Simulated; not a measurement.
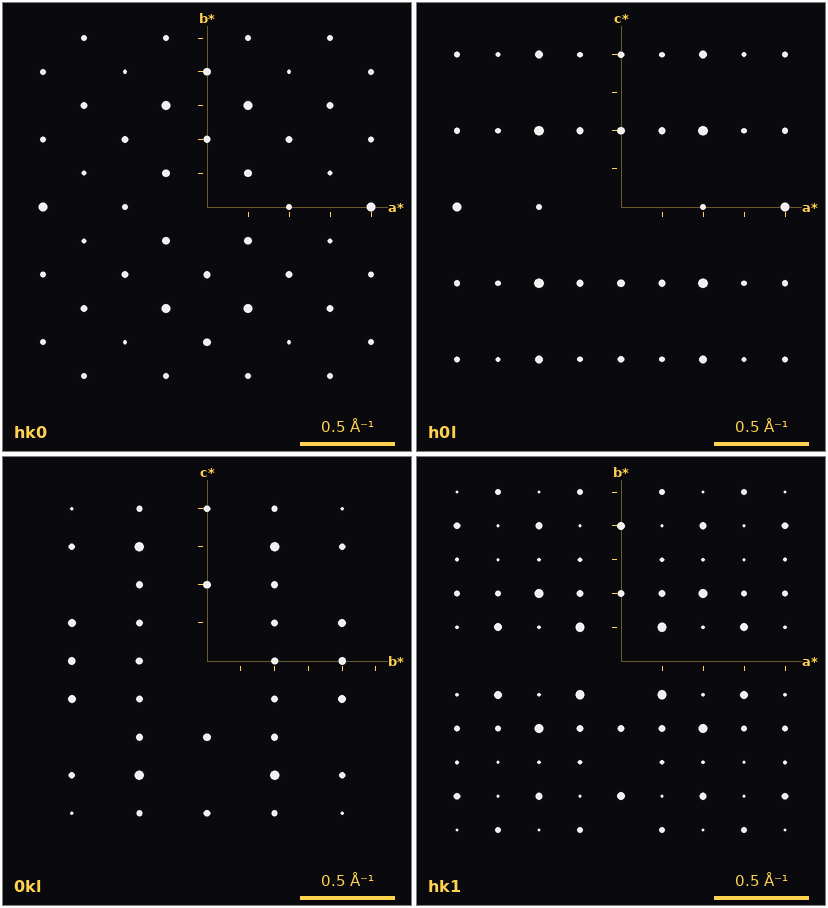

Simulated precession-type sections (X-rays; kinematic intensities, B = 0.5 Å²). The ticks mark integer indices of the conventional cell.

The compound is TiO2. Structure: coordinates from a relaxation with the program, DFT r2SCAN, scalar-relativistic, plane waves, PAW.

> Read the reciprocal cell and give the direct cell.

a* = 0.220, b* = 0.181, c* = 0.204 Å⁻¹; the cell is orthorhombic with a = 4.54 Å, b = 5.51 Å, c = 4.89 Å.

> Which reflection conditions do the layers show?

Reflections are present only under these conditions. hkl: no condition; hk0: h + k = 2n; h0l: l = 2n; 0kl: k = 2n; h00: h = 2n; 0k0: k = 2n; 00l: l = 2n. The lattice is primitive (P). A few very weak reflections are below the display threshold.

> Which space groups fit?

The intensities have Laue symmetry mmm (the hk0 layer shows 2mm, hk1 shows 2mm). With these conditions only Pbcn (No. 60) fits.

The r2SCAN cell relaxation behind this (12 atoms in its input) took 58 s on 4 threads of AMD EPYC 7R43 (Zen 3), with a peak memory of 1 GiB. The host was shared, so the time is rough. The program was a development build.
